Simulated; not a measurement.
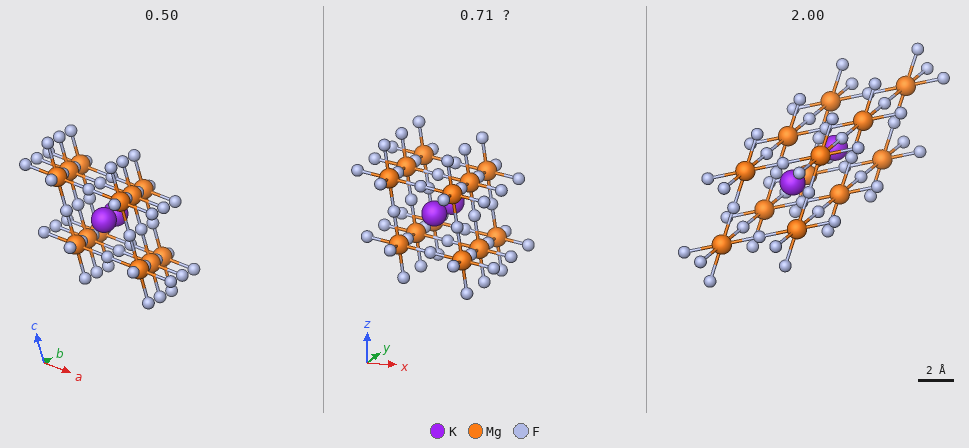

A scan of solid KMgF3 (Pm-3m): the ratio of the cell's length along [111] to its lengths across, counted as 1 for the reference, is changed at fixed volume (a trigonal path), with the atoms kept at their fractional coordinates. x, y and z are the Cartesian axes of the input. The picture is a ball-and-stick view of the cell of the calculation, repeated 1 × 2 × 1 with one cell outlined, seen slightly off an axis.

All numbers below come from an electronic-structure code, DFT LDA, scalar-relativistic, plane waves, PAW. Set-up: plane-wave cutoff 420 eV; k-point mesh 6 × 6 × 6; occupations gaussian; smearing width 0.05 eV; no spin polarisation. Energies (free energies at the smearing named) are counted from the cell as listed in its source, which wasn't relaxed.

```tsv
axial ratio over its reference value	ΔE (meV/atom)
0.50	1117
0.60	601
0.71	?
0.85	62
0.93	12
1.00	0
1.08	14
1.20	78
1.41	285
1.70	724
2.00	1333
```

**Fill in the missing row.**

A straight line between the two neighbours gives 364 meV/atom. A cubic through the four nearest rows (0.50, 0.60, 0.85, 0.93) gives, with Lagrange weights, (−0.2251)(1117) + (0.7840)(601) + (0.7260)(62) + (−0.2849)(12) = 261 meV/atom. The calculation gives 273 meV/atom, so the cubic is 12 meV/atom too low and the straight line 91 meV/atom too high, as the curve bends upwards here.

The whole profile:

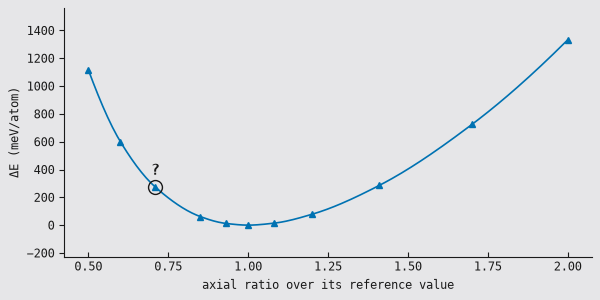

Cost: 11 of the runs behind this (LDA single point; inputs of 5 atoms) needed 2.1 to 2.8 s of wall time each (median 2.4 s), on one thread (processor not recorded). Launch command: `dft run input.yaml --threads 1 --pin off --max-ram 1228MiB --backend cpu --events-out ev --progress --plain --runs-dir out`. The program was a development build.
